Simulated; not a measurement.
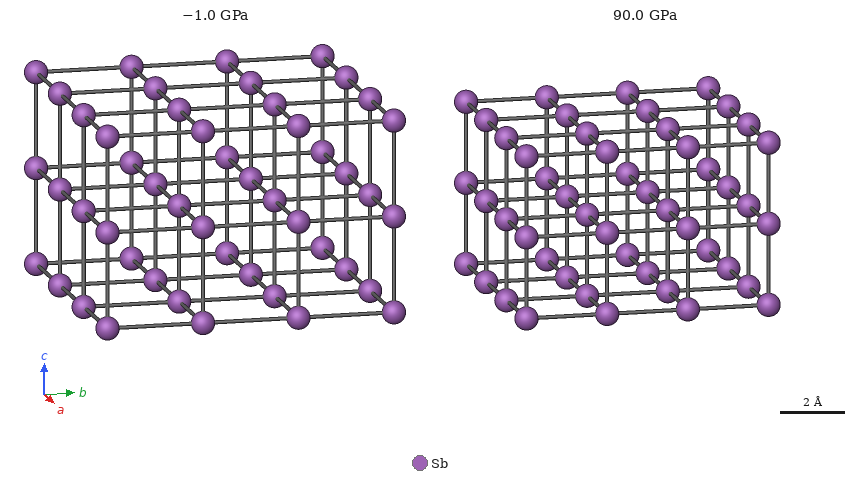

Solid Sb (set up in Pm-3m), relaxed (cell and atoms) at several target pressures. The picture shows the first and the last member. Style: ball-and-stick. Shown: the cell of the calculation, repeated 3 × 3 × 2 with one cell outlined, slightly off an axis.

Computed with an electronic-structure code: DFT r2SCAN, scalar-relativistic, plane waves, PAW. Settings: plane-wave cutoff 500 eV; k-point mesh 14 × 14 × 14 at −1.0 to 25.0, 16 × 16 × 16 at 50.0 and 90.0 GPa; occupations gaussian; smearing width 0.1 eV; no spin polarisation; cell and atoms relaxed; force threshold 0.008 eV/Å.

```tsv
pressure (GPa)	volume (Å³/atom)	a (Å)
−1.0	29.955	3.106
0.0	29.433	3.088
1.0	28.947	3.070
4.0	27.670	3.025
12.0	?	?
25.0	23.172	2.851
50.0	20.510	2.737
90.0	18.101	2.626
```

### Estimate the missing row from the others, and compare with the calculation.

Murnaghan's form V = V₀(1 + B′P/B₀)^(−1/B′), with V₀ = 29.433 Å³ from the row at zero pressure, fits the other rows with B₀ = 61.7 GPa and B′ = 3.96 (largest miss 0.113 Å³). At 12.0 GPa it gives 29.433 × (1 + 3.96 × 12.0/61.7)^(−1/3.96) = 25.480 Å³ per atom. The calculation gives 25.429 Å³/atom (a = 2.941 Å). The estimate is 0.051 Å³/atom too high. From the first member to the last: Sb–Sb 3.106 → 2.626 Å.

The whole series:

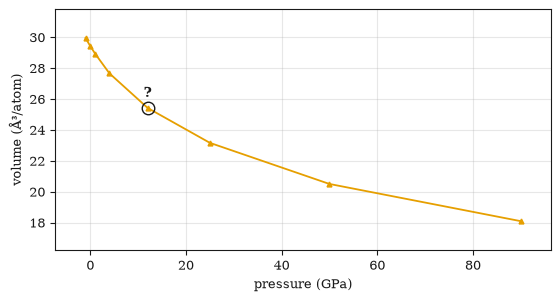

Whether another phase lies lower wasn't checked.

Cost: 8 of the runs behind this needed 13 to 36 s of wall time each (median 26 s), on one thread of Arm Neoverse V1. Of these: r2SCAN cell relaxation, 28 s. Launch command: `dft run input.yaml --threads 1 --pin off --max-ram 2560MiB --backend cpu --events-out ev --progress --plain --runs-dir out`. The hosts were shared, and the program was a development build.
